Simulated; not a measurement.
System: SnSeS, space group P3m1 (No. 156).

Starting cell:
```yaml
crystal:
  lattice:
    - [3.76020, 0.00000, 0.00000]
    - [-1.88010, 3.25643, 0.00000]
    - [0.00000, 0.00000, 6.36403]
  atoms:
    - { symbol: Sn, position: [0.33333, 0.66667, 0.00765] }
    - { symbol: Se, position: [0.00000, 0.00000, 0.75771] }
    - { symbol: S, position: [0.66667, 0.33333, 0.23464] }
```

Calculation: all atoms of one element of a crystal moved along a line, all else fixed, by plane-wave density functional theory with PAW datasets, free energies less that of the undisturbed cell; scalar-relativistic. Level: LDA, no spin polarisation.

| setting | value |
| --- | --- |
| wave cutoff | 420 eV |
| k mesh | 9×9×4 |
| occupations | Gaussian |
| smearing width | 0.05 eV |
| k shift | (0, 0, 0) (mesh steps) |
| start | as given |
| moved element | Se |
| direction | (−0.6986, −0.4033, 0.591) (Cartesian unit vector) |

Describe the result: the energy change against displacement. The displacement takes the values −0.100, −0.050, 0.000, 0.025, 0.075, 0.100 Å.

The energy change is 0.0285 eV/cell at displacement −0.100 Å and 0.0253 eV/cell at 0.100 Å; the lowest computed point is at displacement 0.000 Å (0.0000 eV/cell).

```
displacement (Å)  energy change (eV/cell)
          -0.100                   0.0285
          -0.050                   0.0087
           0.000                   0.0000
           0.025                   0.0005
           0.075                   0.0128
           0.100                   0.0253
```

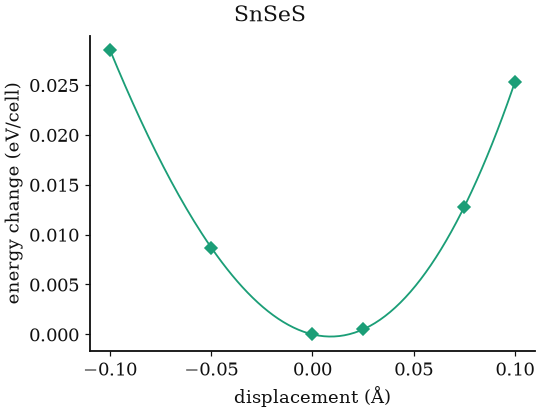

Limits of the calculation: odd k mesh can miss points on the zone edge; reference crystal is not relaxed.

Timing: 6 of the runs behind this (LDA single point; inputs of 3 atoms) took 6.7 to 15 s of wall time each (median 14 s), on one thread (processor not recorded). The program was a development build.
